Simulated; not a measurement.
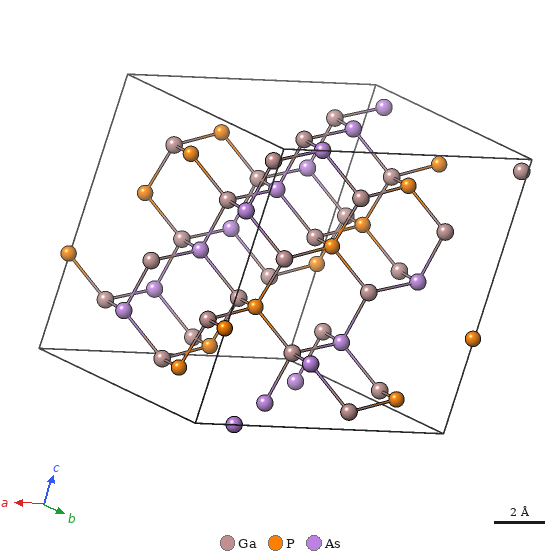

A ball-and-stick rendering, viewed from a general direction. One supercell is outlined, and atoms on its boundary appear in each equivalent place. The host is Ga$_{2}$AsP, in a cell of 48 sites, and the cell is neutral.

**Which defect is modelled here, and what are its neighbours?**

A phosphorus vacancy. Around the empty site lie four Ga at about 2.4 Å.

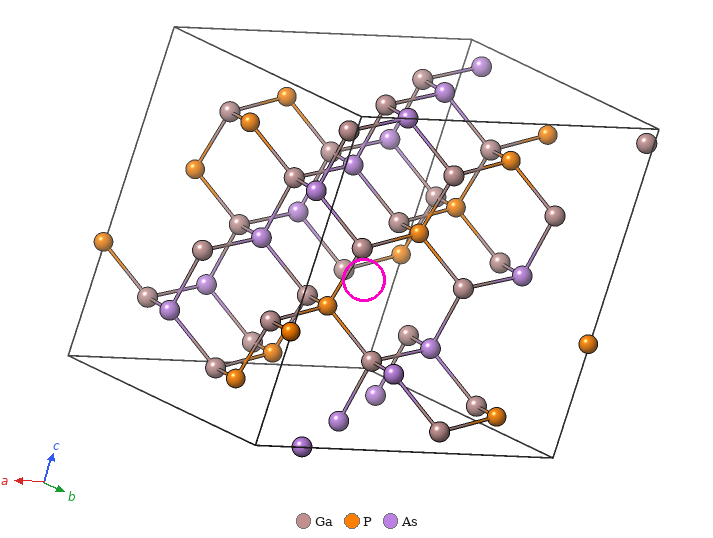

The same cell with a ring at the defect's site.

Origin of the cell: a structure listed in the Materials Project, repeated into a supercell with a point defect put in. Earlier steps of the study, as a rule a relaxation of our own, may have changed the cell and positions, so they can lie some per cent off the listed ones. It was set up as input for a calculation with the program.

Timing: the PBE relaxation behind this (47 atoms in its input) was stopped at its time limit after 13 min of wall time on 4 threads of Intel Xeon Platinum 8375C (Ice Lake), with a peak memory of 6.7 GiB. The machine was shared with other jobs. The program was a development build.
